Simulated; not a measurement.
# MnGa15N16: a changed input and its effect

System: MnGa15N16 (defect cell, 32 atoms in the cell, total charge +1).
Method of the first run: DFT PBE, scalar-relativistic, plane waves, PAW, spin-polarised.

The structure derives from a Materials Project entry. Text and figures count atoms from 1; the logs count them from 0 in places.

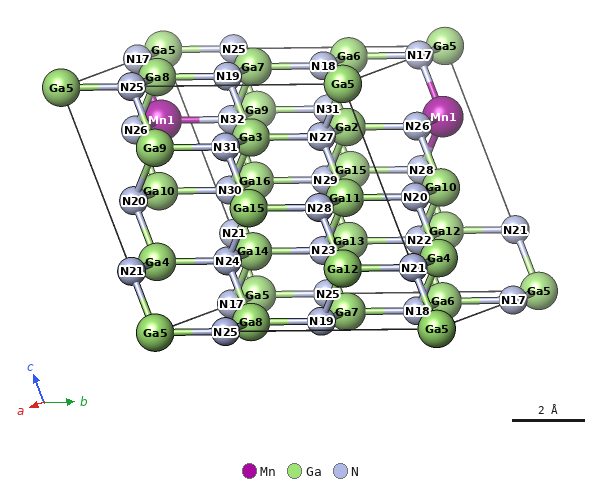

**Figure 1.** The input geometry (ball-and-stick view of the cell of the calculation, seen at an oblique angle; atoms are numbered from 1 in the order of the input).

Input file, the first run:
```yaml
crystal:
  lattice:
    - [4.5484769843, 4.5484769843, -4.5484769843]
    - [-4.5484769843, -4.5484769843, -4.5484769843]
    - [-4.5484769843, 4.5484769843, 4.5484769843]
  atoms:
    - { symbol: Mn, position: [0.25, 0.0, 0.75], spin: 4.0 }
    - { symbol: Ga, position: [0.4997013787, 0.7495950526, 0.75] }
    - { symbol: Ga, position: [0.75, 0.5, 0.75] }
    - { symbol: Ga, position: [0.75, 0.0, 0.25] }
    - { symbol: Ga, position: [-0.0004049474, 1.0, -0.0002986213] }
    - { symbol: Ga, position: [0.25, 0.7495950526, -0.0002986213] }
    - { symbol: Ga, position: [0.5004049474, 0.5001063261, 0.0004049474] }
    - { symbol: Ga, position: [0.7501063261, 0.2504049474, 0.0004049474] }
    - { symbol: Ga, position: [-0.0004049474, 0.2497013787, 0.75] }
    - { symbol: Ga, position: [0.4997013787, 0.0, 0.4995950526] }
    - { symbol: Ga, position: [0.7498936739, 0.7502986213, 0.5002986213] }
    - { symbol: Ga, position: [0.0002986213, 0.7502986213, 0.2498936739] }
    - { symbol: Ga, position: [0.25, 0.5, 0.25] }
    - { symbol: Ga, position: [0.5004049474, 0.2504049474, 0.2501063261] }
    - { symbol: Ga, position: [0.0002986213, 0.4998936739, 0.5002986213] }
    - { symbol: Ga, position: [0.25, 0.2497013787, 0.4995950526] }
    - { symbol: "N", position: [0.25, 0.0, 0.0013138824] }
    - { symbol: "N", position: [0.5002007222, 0.7502284887, 0.0002007222] }
    - { symbol: "N", position: [0.7499722334, 0.4999722334, -0.0002284887] }
    - { symbol: "N", position: [0.7500277666, 0.0, 0.4997992778] }
    - { symbol: "N", position: [-0.0002007222, 0.0, 0.2500277666] }
    - { symbol: "N", position: [0.25, 0.7497992778, 0.2500277666] }
    - { symbol: "N", position: [0.4997715113, 0.4999722334, 0.2499722334] }
    - { symbol: "N", position: [0.7499722334, 0.2497715113, 0.2499722334] }
    - { symbol: "N", position: [0.0002284887, 0.2502007222, 0.0002007222] }
    - { symbol: "N", position: [0.5013138824, 0.0, 0.75] }
    - { symbol: "N", position: [0.7500277666, 0.7497992778, 0.75] }
    - { symbol: "N", position: [-0.0013138824, 0.7486861176, 0.4986861176] }
    - { symbol: "N", position: [0.25, 0.5000277666, 0.4997992778] }
    - { symbol: "N", position: [0.5002007222, 0.2502007222, 0.5002284887] }
    - { symbol: "N", position: [-0.0002007222, 0.5000277666, 0.75] }
    - { symbol: "N", position: [0.25, 0.2513138824, 0.75] }
  host:
    lattice:
      - [0.0, 2.2742384922, 2.2742384922]
      - [2.2742384922, 0.0, 2.2742384922]
      - [2.2742384922, 2.2742384922, 0.0]
    atoms:
      - { symbol: Ga, position: [0.0, 0.0, 0.0] }
      - { symbol: "N", position: [0.75, 0.75, 0.75] }
total_charge: 1
basis:
  ecutwfc: 420
  xc_grid: 2
kpoints:
  mp_grid: { grid: [2, 2, 2], shift: [0.5, 0.5, 0.5] }
hamiltonian:
  xc: pbe
scf:
  occupations: { method: gaussian, width: 0.01 }
output:
  forces: true
  stress: false
  eigenvalues: true
  populations: true
  charged_corrections:
    defect_position: [0.25, 0.0, 0.75]
    epsilon: [[10.9988, 0.0, 0.0], [0.0, 10.9988, 0.0], [0.0, 0.0, 10.9988]]
  write_density: true
  write_potential: true
  elf: true
  volumetric_format: npy
magnetization:
  spin_polarized: true
relax:
  adjacent_minimum: "off"
  f_tol: 0.025
  max_steps: 45
```

Launched with:
```bash
dft run input.yaml --threads 4 --pin off --max-ram 6144MiB --backend cpu --events-out ev --progress --plain --runs-dir out
```

Hardware: 4 threads of Arm Neoverse V1, 24 GiB of memory available, shared host.

Output, shortened to warnings, some set-up lines, iterations and results (the first run):
```
Basis set: ecut = 420 eV, 7395 PW (Γ), exchange–correlation on 108×108×108 points (8 copies of the dense FFT grid, shifted against one another)
Symmetry: 24 space group operations
k-points: 2 of 8 (time reversal used)
Initial density: superposition of atomic densities (chi_scale 0.1, normalization cell, long waves kept (reshape's long-wave potential 0.10 eV rms))
[...]
SCF iter   1: F=—  HF=-66820.763032 eV  |F-HF|=—  |Δ(HF+E_count)|=         —  Δρ=5.45e-2 (↑5.18e-2 ↓5.45e-2)  dr2=3.78e1  dr2_m=1.37e-1  M=3.000 μB ∫|m|=4.174 μB  β_m=0.30  …
SCF iter   2: F=—  HF=-66813.603532 eV  |F-HF|=—  |Δ(HF+E_count)|=    7.16e0  Δρ=3.26e-2 (↑3.01e-2 ↓3.26e-2)  dr2=1.20e1  dr2_m=1.02e-1  M=3.000 μB ∫|m|=4.083 μB  β_m=0.48  …
SCF iter   3: F=—  HF=-66810.832754 eV  |F-HF|=—  |Δ(HF+E_count)|=    2.77e0  Δρ=1.13e-2 (↑1.07e-2 ↓1.13e-2)  dr2=1.08e0  dr2_m=6.07e-2  M=3.000 μB ∫|m|=3.937 μB  β_m=0.69  …
SCF iter   4: F=—  HF=-66810.803905 eV  |F-HF|=—  |Δ(HF+E_count)|=   2.88e-2  Δρ=7.26e-3 (↑7.26e-3 ↓2.72e-3)  dr2=2.89e-1  dr2_m=2.87e-2  M=3.000 μB ∫|m|=3.766 μB  β_m=0.62  …
SCF iter   5: F=—  HF=-66810.795178 eV  |F-HF|=—  |Δ(HF+E_count)|=         —  Δρ=2.39e-3 (↑2.13e-3 ↓2.39e-3)  dr2=1.85e-2  dr2_m=1.09e-2  M=3.000 μB ∫|m|=3.709 μB  β_m=0.62  …
[... 36 lines ...]
SCF iter   7: F=—  HF=-66811.072757 eV  |F-HF|=—  |Δ(HF+E_count)|=   1.02e-5  Δρ=1.28e-5 (↑1.28e-5 ↓1.06e-5)  dr2=2.05e-6  dr2_m=7.19e-9  M=3.000 μB ∫|m|=3.332 μB  β_m=0.88  …
SCF iter   8: F=—  HF=-66811.072759 eV  |F-HF|=—  |Δ(HF+E_count)|=   1.99e-6  Δρ=2.03e-6 (↑2.03e-6 ↓1.90e-6)  dr2=4.46e-8  dr2_m=6.14e-10  M=3.000 μB ∫|m|=3.332 μB  β_m=0.73  …
SCF iter   9: F=-66811.072759 eV  HF=-66811.072759 eV  |F-HF|=1.80e-8  |Δ(HF+E_count)|=   2.74e-8  Δρ=1.19e-6 (↑1.19e-6 ↓1.10e-6)  dr2=2.25e-8  dr2_m=3.38e-10  M=3.000 μB …
SCF 4 converged in 9 iterations: F = -66811.072759 eV  dr2 = 2.25e-8
relax step   4: F+E_penalty+E_count = -66811.07275901 eV  Δ(F+E_penalty+E_count) = -2.765e-3 eV  max|allowed force component| = 1.110e-2 eV/Å  Δτ_max = 0.0100 Å  (9 SCF …
SCF converged after 9 iterations
Magnetization: 3.0000 μB (146.0000 up, 143.0000 down)
Absolute magnetization: 3.3290 μB (∫|ρ↑−ρ↓|, with the PAW one-centre terms)
Spin contamination: 0.1236 ħ² per cell (⟨S²⟩ above its minimum at these occupations)
Per-site moments (μB) at R_I (Å): [(2.3712248424123312, 0.7841603544274932), (0.003894023804078462, 0.808008634289819), (0.0010340178542530532, 0.8143562653667707), (0.0010340178542528578, 0.8143562653667705), (0.003894023804078109, 0.8080086342898181), (0.003894023804078164, 0.8080086342898195), …
Free energy (F): -66811.072759 eV
Harris-Foulkes:  -66811.072759 eV  (|F-HF|=1.80e-8)
Internal energy: -66811.070109 eV  (E = F + TS)
E sigma→0 (E₀):  -66811.071434 eV
Entropy (-TS):   -0.002650 eV (-0.083 meV/atom)
Fermi energy:    10.499812 eV
--- Per-component energies (eV) ---
  E_band       = -484.120628
  E_kinetic    = 4100.567373
  E_local      = -31950.602757  (includes V_loc(G=0)·N_el)
  E_nonlocal   = 7396.957544
  E_hartree    = 14525.851096
  E_xc         = -2086.951391
  E_vxc        = -2209.159514  (∫ρ·V_xc dr)
  E_paw        = -33228.444480  (= ΣΔE_a)
  E_vpaw       = -6873.579480  (= ΣTr[D̂ρ^β])
  E_aug_tail   = 0.000440  (compensation charges beyond the density's cutoff)
  E_ewald      = -25568.447933
  E_smearing   = -0.002650  (= −TS)
  E_closure    = 0.000000  (closes the sum)
  E_deformation_potential = 17.573518  (in the stress; not in F)
  Σ components = -66811.072759   (vs F -66811.072759, Δ=0.00e0)
--- Forces (eV/Å), atoms counted from 1 ---
[...]
```

The input of the second run differs as follows (lines with − go, lines with + come):
```diff
-    - { symbol: Mn, position: [0.25, 0.0, 0.75], spin: 4.0 }
+    - { symbol: Mn, position: [0.25, 0.0, 0.75], spin: 2.0 }
-total_charge: 1
```

How does the second run compare with the first run?

The total energies belong to different systems, so their difference says nothing on which is more stable or more accurate. The net moment of the cell goes from 3.00 to 4.00 μB. A charged cell is computed with a uniform neutralising background, so its energy and pressure depend on the cell and aren't those of a real crystal. The SCF takes 15 iterations over all geometry steps against 38. On the same kind of shared host the second run took about 0.43 times as long.

Output, shortened to warnings, some set-up lines, iterations and results (the second run):
```
Basis set: ecut = 420 eV, 7395 PW (Γ), exchange–correlation on 108×108×108 points (8 copies of the dense FFT grid, shifted against one another)
Symmetry: 24 space group operations
k-points: 2 of 8 (time reversal used)
Initial density: superposition of atomic densities (chi_scale 0.1, normalization cell, long waves kept (reshape's long-wave potential 0.10 eV rms))
[...]
SCF iter   1: F=—  HF=-66808.502043 eV  |F-HF|=—  |Δ(HF+E_count)|=         —  Δρ=5.86e-2 (↑5.86e-2 ↓4.79e-2)  dr2=3.82e1  dr2_m=1.37e0  M=3.315 μB ∫|m|=3.315 μB  β_m=0.30  …
SCF iter   2: F=—  HF=-66803.063562 eV  |F-HF|=—  |Δ(HF+E_count)|=    5.44e0  Δρ=4.08e-2 (↑4.08e-2 ↓3.23e-2)  dr2=1.56e1  dr2_m=1.32e0  M=3.825 μB ∫|m|=3.826 μB  β_m=0.56  …
SCF iter   3: F=—  HF=-66800.566537 eV  |F-HF|=—  |Δ(HF+E_count)|=    2.50e0  Δρ=1.00e-2 (↑9.88e-3 ↓1.00e-2)  dr2=1.04e0  dr2_m=9.85e-2  M=4.000 μB ∫|m|=4.024 μB  β_m=0.68  …
SCF iter   4: F=—  HF=-66800.542987 eV  |F-HF|=—  |Δ(HF+E_count)|=   2.35e-2  Δρ=4.11e-3 (↑2.38e-3 ↓4.11e-3)  dr2=1.19e-1  dr2_m=1.32e-2  M=4.000 μB ∫|m|=4.067 μB  β_m=0.78  …
SCF iter   5: F=—  HF=-66800.626272 eV  |F-HF|=—  |Δ(HF+E_count)|=         —  Δρ=2.44e-3 (↑2.44e-3 ↓1.93e-3)  dr2=2.91e-2  dr2_m=8.24e-3  M=4.000 μB ∫|m|=4.119 μB  β_m=0.78  …
[... 9 lines ...]
SCF iter   1: F=—  HF=-66800.627653 eV  |F-HF|=—  |Δ(HF+E_count)|=         —  Δρ=7.67e-6 (↑7.67e-6 ↓4.03e-6)  dr2=2.93e-7  dr2_m=2.83e-8  M=4.000 μB ∫|m|=4.141 μB  β_m=0.65  …
SCF iter   2: F=—  HF=-66800.627653 eV  |F-HF|=—  |Δ(HF+E_count)|=   4.41e-8  Δρ=2.27e-6 (↑2.27e-6 ↓1.78e-6)  dr2=4.69e-8  dr2_m=1.86e-9  M=4.000 μB ∫|m|=4.141 μB  β_m=0.40  …
SCF iter   3: F=-66800.627653 eV  HF=-66800.627653 eV  |F-HF|=1.82e-8  |Δ(HF+E_count)|=   1.96e-8  Δρ=1.56e-6 (↑1.56e-6 ↓1.40e-6)  dr2=4.21e-8  dr2_m=2.05e-10  M=4.000 μB …
SCF 2 converged in 3 iterations: F = -66800.627653 eV  dr2 = 4.21e-8
relax step   2: F+E_penalty+E_count = -66800.62765270 eV  Δ(F+E_penalty+E_count) = -9.443e-7 eV  max|allowed force component| = 2.537e-3 eV/Å  Δτ_max = 0.0000 Å  (3 SCF …
SCF converged after 3 iterations
Magnetization: 4.0000 μB (147.0000 up, 143.0000 down)
Absolute magnetization: 4.1396 μB (∫|ρ↑−ρ↓|, with the PAW one-centre terms)
Spin contamination: 0.1222 ħ² per cell (⟨S²⟩ above its minimum at these occupations)
Per-site moments (μB) at R_I (Å): [(3.0731566116482414, 0.8167084727587873), (0.004004421121563125, 0.8118658224013363), (0.0011613436284986342, 0.8117563056809767), (0.0011613436284986798, 0.8117563056809767), (0.004004421121562854, 0.811865822401336), (0.0040044211215627635, 0.8118658224013364), …
Free energy (F): -66800.627653 eV
Harris-Foulkes:  -66800.627653 eV  (|F-HF|=1.82e-8)
Internal energy: -66800.625003 eV  (E = F + TS)
E sigma→0 (E₀):  -66800.626328 eV
Entropy (-TS):   -0.002650 eV (-0.083 meV/atom)
Fermi energy:    10.427441 eV
--- Per-component energies (eV) ---
  E_band       = -464.525426
  E_kinetic    = 4118.342766
  E_local      = -31934.622985  (includes V_loc(G=0)·N_el)
  E_nonlocal   = 7404.542143
  E_hartree    = 14524.222116
  E_xc         = -2097.983379
  E_vxc        = -2223.515692  (∫ρ·V_xc dr)
  E_paw        = -33231.919921  (= ΣΔE_a)
  E_vpaw       = -6877.718476  (= ΣTr[D̂ρ^β])
  E_aug_tail   = 0.000537  (compensation charges beyond the density's cutoff)
  E_ewald      = -25583.206280
  E_smearing   = -0.002650  (= −TS)
  E_closure    = -0.000000  (closes the sum)
  Σ components = -66800.627653   (vs F -66800.627653, Δ=0.00e0)
--- Forces (eV/Å), atoms counted from 1 ---
  atom   1  Mn    -0.00000000     0.00000000     0.00000000
[...]
```

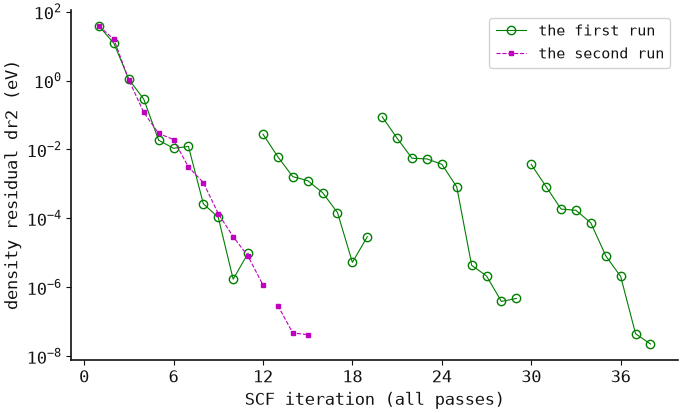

**Figure 2.** Convergence of the two runs: density residual dr2 against the SCF iteration. A break in a curve parts two SCF passes. The first run takes 38 iterations in all, and the second run takes 15.

The two runs side by side:

```tsv
quantity	the first run	the second run
outcome	converged	converged
free energy per atom (eV)	−2087.8460	−2087.5196
gap on the mesh (eV)	0.00	0.00
net moment of the cell (μB)	3.00	4.00
absolute moment of the cell (μB)	3.33	4.14
largest force (eV/Å)	0.016	0.004
SCF iterations	38	15
irreducible k-points	2	2
wall time (shared host)	88 s	38 s
```

For both runs: The k-point mesh is coarse for a cell of this size, so the results may not be converged.
